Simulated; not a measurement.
TiAl15As16 (cell charge +1, with a compensating background) (cell with a defect)

Input file:

```
crystal:
  lattice:
    - [5.727912321, 5.727912321, 5.727912321]
    - [-5.727912321, 5.727912321, -5.727912321]
    - [-5.727912321, -5.727912321, 5.727912321]
  atoms:
    - { symbol: Ti, position: [0.5, 0.75, 0.75], spin: 2.0 }
    - { symbol: Al, position: [0.5, 0.5003799139, 0.0032376099] }
    - { symbol: Al, position: [0.7532376099, 0.5003799139, 0.75] }
    - { symbol: Al, position: [0.5, 0.25, 0.25] }
    - { symbol: Al, position: [0.7496200861, 0.252857696, -0.0003799139] }
    - { symbol: Al, position: [0.0, 0.25, 0.75] }
    - { symbol: Al, position: [0.5, 0.0032376099, 0.5003799139] }
    - { symbol: Al, position: [0.7496200861, -0.0003799139, 0.252857696] }
    - { symbol: Al, position: [0.002857696, -0.0003799139, -0.0003799139] }
    - { symbol: Al, position: [0.2503799139, 0.0032376099, 0.75] }
    - { symbol: Al, position: [0.7532376099, 0.75, 0.5003799139] }
    - { symbol: Al, position: [0.0, 0.75, 0.25] }
    - { symbol: Al, position: [0.2503799139, 0.75, 0.0032376099] }
    - { symbol: Al, position: [-0.002857696, 0.4967623901, 0.4967623901] }
    - { symbol: Al, position: [0.2467623901, 0.4967623901, 0.247142304] }
    - { symbol: Al, position: [0.2467623901, 0.247142304, 0.4967623901] }
    - { symbol: As, position: [0.7510385997, 0.0010385997, 0.0010385997] }
    - { symbol: As, position: [0.7503507009, 0.75, 0.2500285766] }
    - { symbol: As, position: [2.85766e-05, 0.75, 0.0003507009] }
    - { symbol: As, position: [0.7496778758, 0.4996492991, 0.4996492991] }
    - { symbol: As, position: [-2.85766e-05, 0.5003221242, 0.2499714234] }
    - { symbol: As, position: [0.2496492991, 0.4996492991, -0.0003221242] }
    - { symbol: As, position: [0.7503507009, 0.2500285766, 0.75] }
    - { symbol: As, position: [-2.85766e-05, 0.2499714234, 0.5003221242] }
    - { symbol: As, position: [0.2503221242, 0.2499714234, 0.2499714234] }
    - { symbol: As, position: [0.5, 0.2500285766, 0.0003507009] }
    - { symbol: As, position: [2.85766e-05, 0.0003507009, 0.75] }
    - { symbol: As, position: [0.2496492991, -0.0003221242, 0.4996492991] }
    - { symbol: As, position: [0.5, 0.0003507009, 0.2500285766] }
    - { symbol: As, position: [0.2489614003, 0.75, 0.75] }
    - { symbol: As, position: [0.5, 0.75, 0.4989614003] }
    - { symbol: As, position: [0.5, 0.4989614003, 0.75] }
  host:
    lattice:
      - [0.0, 2.8639561605, 2.8639561605]
      - [2.8639561605, 0.0, 2.8639561605]
      - [2.8639561605, 2.8639561605, 0.0]
    atoms:
      - { symbol: Al, position: [0.0, 0.0, 0.0] }
      - { symbol: As, position: [0.75, 0.75, 0.75] }
total_charge: 1
basis:
  ecutwfc: 420
  xc_grid: 2
kpoints:
  mp_grid: { grid: [2, 2, 2], shift: [0.5, 0.5, 0.5] }
hamiltonian:
  xc: pbe
scf:
  occupations: { method: gaussian, width: 0.01 }
output:
  forces: true
  stress: false
  eigenvalues: true
  populations: true
  charged_corrections:
    defect_position: [0.5, 0.75, 0.75]
    epsilon: [[11.5641, 0.0, 0.0], [0.0, 11.5641, 0.0], [0.0, 0.0, 11.5641]]
  write_density: true
  write_potential: true
  elf: true
  volumetric_format: npy
magnetization:
  spin_polarized: true
relax:
  adjacent_minimum: "off"
  f_tol: 0.025
  max_steps: 45
```

Command:

```sh
dft run input.yaml --threads 4 --pin off --max-ram 10240MiB --backend cpu --events-out ev --progress --plain --runs-dir out
```

The program warned that a starting moment wasn't kept; spin-polarised, but the moments vanished.

All numbers below come from DFT PBE, scalar-relativistic, plane waves, PAW.

What will maps of the valence pseudo-density and electron localisation function show?

Al–As (2.47 Å): ρ is about 0.46 e/Å³ halfway; the ELF peaks at about 0.90 between the atoms: a shared electron pair.
Ti–As (2.49 Å): ρ is about 0.5 e/Å³ halfway; the ELF peaks at about 0.80 between the atoms.

Metal or insulator at this level of theory?

It is gapped, with a Kohn–Sham gap of 1.3 eV on the k-point mesh, an upper bound to the gap of this method.

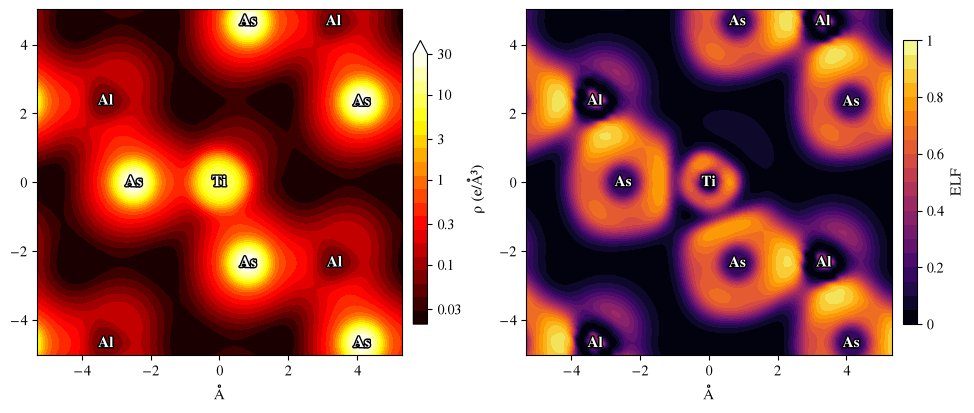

Computed valence pseudo-density and electron localisation function on the (010) plane of the calculation cell, in this order. 

In a PAW calculation such maps are meaningful between the atoms, not at the nuclei.

Run time: a run of the PBE relaxation behind this (32 atoms in its input) took 63 s on 4 threads of Arm Neoverse V2, with a peak memory of 2.7 GiB. The machine was shared, and the program was a development build.
